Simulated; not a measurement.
## Electronic structure of WN2 in real space

Input file:

```
crystal:
  lattice:
    - [2.8284229096, 0.0, 0.0]
    - [-1.4142114548, 2.4494860924, 0.0]
    - [0.0, 0.0, 4.0036326285]
  atoms:
    - { symbol: W, position: [0.6666666667, 0.3333333333, 0.5] }
    - { symbol: "N", position: [0.0, 0.0, 0.8195164678] }
    - { symbol: "N", position: [0.0, 0.0, 0.1804835322] }
basis:
  ecutwfc: 520.0
kpoints:
  mp_grid: { grid: [12, 12, 8] }
hamiltonian:
  xc: lda
  pseudopotentials: { kind: paw }
scf:
  occupations: { method: gaussian, width: 0.05 }
output:
  forces: true
  stress: true
  eigenvalues: true
  write_density: true
  write_potential: true
  elf: true
  volumetric_format: npy
```

Launched as:

```sh
dft run input.yaml --threads 1 --pin off --max-ram 2048MiB --backend cpu --events-out ev --progress --plain --runs-dir out
```

Below, planes, directions and counts refer to the conventional cell (a = 2.83 Å, b = 2.83 Å, c = 4.00 Å, α = 90.00°, β = 90.00°, γ = 120.00°).

Space group P-6m2; a structure from a database of computed crystals, not necessarily the ambient phase; changed on purpose from its base cell (shift of N2 along [0 0 1], its symmetry partners moved alike: +0.000 A in the relaxed cell; c/a of the conventional cell at fixed volume 1.4155); not relaxed (largest force 0.7 eV/Å); computed pressure about −4 GPa in this cell.

Level of theory: DFT LDA, scalar-relativistic, plane waves, PAW.

Core electrons are frozen (PAW), and the valence fields are smoothed inside the atomic spheres.

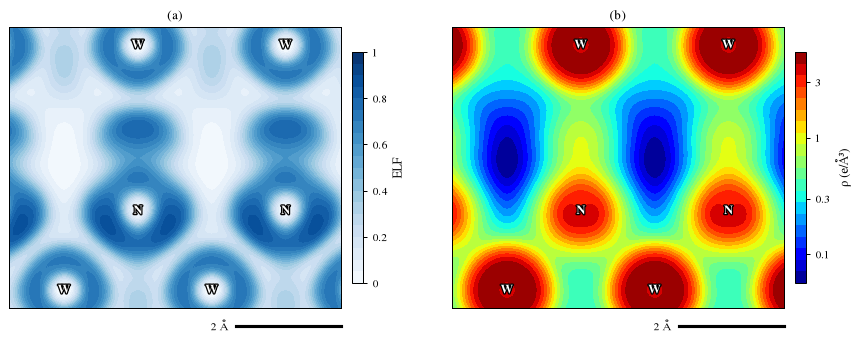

Figure 1. (a) ELF; (b) valence electron density on the (101) plane of the conventional cell.

> Describe what can be read from this map.

The section cuts through W and N sites. Atoms just off the plane (N, 0.7 Å away) can leave unmarked features too. W–N (2.07 Å): the density is about 0.83 e/Å³ at the midpoint; the ELF peaks at about 0.85 in the valence shell of N, 0.6 Å from its nucleus, and is about 0.25 at the midpoint. W–W (2.83 Å): the density is about 0.37 e/Å³ at the midpoint; the ELF is about 0.30 at the midpoint (no localised pair shows between them). Between the atoms the lowest density in this plane is 0.06 e/Å³. The features right at W lie inside the PAW spheres, where the map follows smoothed inner orbitals and isn't to be read closely.

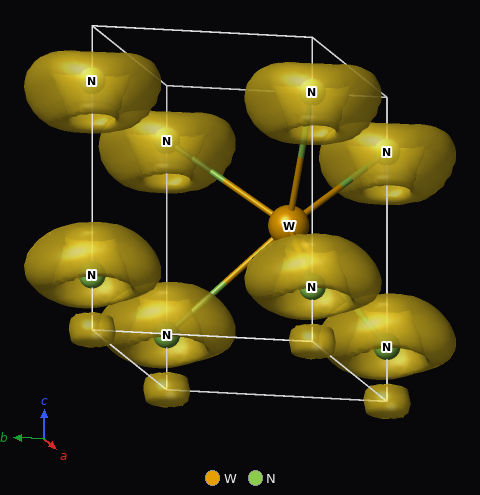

Figure 2. Isosurface of the electron localisation function at 0.75 (yellow), seen at an oblique angle. Core shells and regions of very low density are left out. Sticks mark near contacts.

> Identify the bonds, lone pairs and shells in this picture.

The surface consists of one region between bonded N–N atoms (shared pairs) and two regions wrapped around N (the valence shell of each), counted in one cell of 3 atoms. Any copies at cell faces, edges or corners count once. Along the contacts the grid gives the following. N–N (1.45 Å): the ELF peaks at about 0.85 between the atoms (a covalent bond).

> Does the calculation make it a metal, or give it a gap?

It is gapped, with a Kohn–Sham gap of 0.81 eV on the k-point mesh, an upper bound to the gap of this method.

Run time: the LDA single point behind this (3 atoms in its input) took 12 s on one thread of Arm Neoverse N1, with a peak memory of 0.34 GiB. The host was shared, and the program was a development build.
